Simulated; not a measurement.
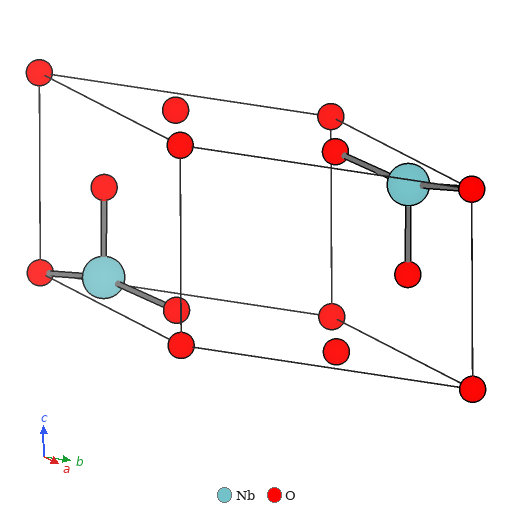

System: Nb₂O₅, space group C2/m (No. 12). The picture shows the cell.

The given structure:
```xyz
7
Lattice="6.4341 -1.9102 0.0102 6.4341 1.9102 0.0102 -0.0519 0.0000 3.9580" Properties=species:S:1:pos:R:3 pbc="T T T"
Nb   10.9328    0.0000    3.7285
Nb    1.8835    0.0000    0.2499
O    10.9274    0.0000    1.9439
O     1.8889    0.0000    2.0345
O     0.0000    0.0000    0.0000
O     8.8125    0.0000    0.0288
O     4.0038    0.0000    3.9495
```

Calculation: energy, stress and cell of a relaxed crystal along a series of strains, atoms and what the cell freedom names relaxed within the symmetry; stress is positive in compression; plane waves with PAW datasets, Γ-centred k mesh; energies extrapolated to zero smearing. Level: PBEsol, no spin polarisation.

- wave cutoff: 420 eV
- k mesh: 8×8×8
- occupations: Gaussian
- smearing width: 0.02 eV
- strain kind: stretch along c with a and b held
- cell freedom: cell held, only c stretched

What does the calculation give for the energy change and stress zz against strain? The strain takes the values −3.0, −1.5, 0.0, 1.5, 3.0 %.

The energy rises on both sides of the starting structure, which is therefore the lowest of these points. The energy change is 11.92 meV/atom at strain −3.0 % and 7.84 meV/atom at 3.0 %; the lowest computed point is at strain 0.0 % (0.00 meV/atom). The stress zz falls from 9.96 GPa at strain −3.0 % to −5.34 GPa at 3.0 %, and changes sign near 0.0 %.

```
strain (%)  energy change (meV/atom)  stress zz (GPa)
      -3.0                     11.92             9.96
      -1.5                      2.71             4.37
       0.0                      0.00            -0.02
       1.5                      2.21            -3.18
       3.0                      7.84            -5.34
```

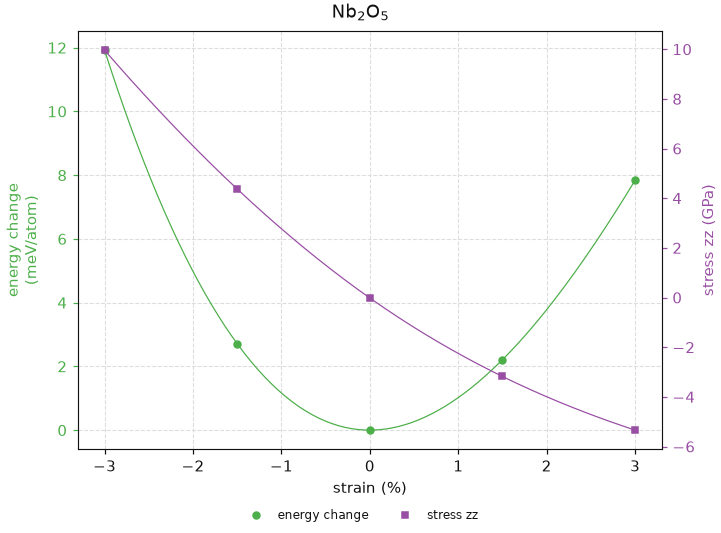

Wall time of the runs with 7 atoms in the input: PBEsol single point, 12 s; PBEsol relaxation (4 runs), 67 to 86 s each. They ran on 2 threads of Arm Neoverse V2. Launch command: `dft run input.yaml --threads 2 --pin off --max-ram 5120MiB --backend cpu --events-out ev --progress --plain --runs-dir out`. This isn't a like-for-like benchmark. The hosts were shared, so the times are rough. The program was a development build.
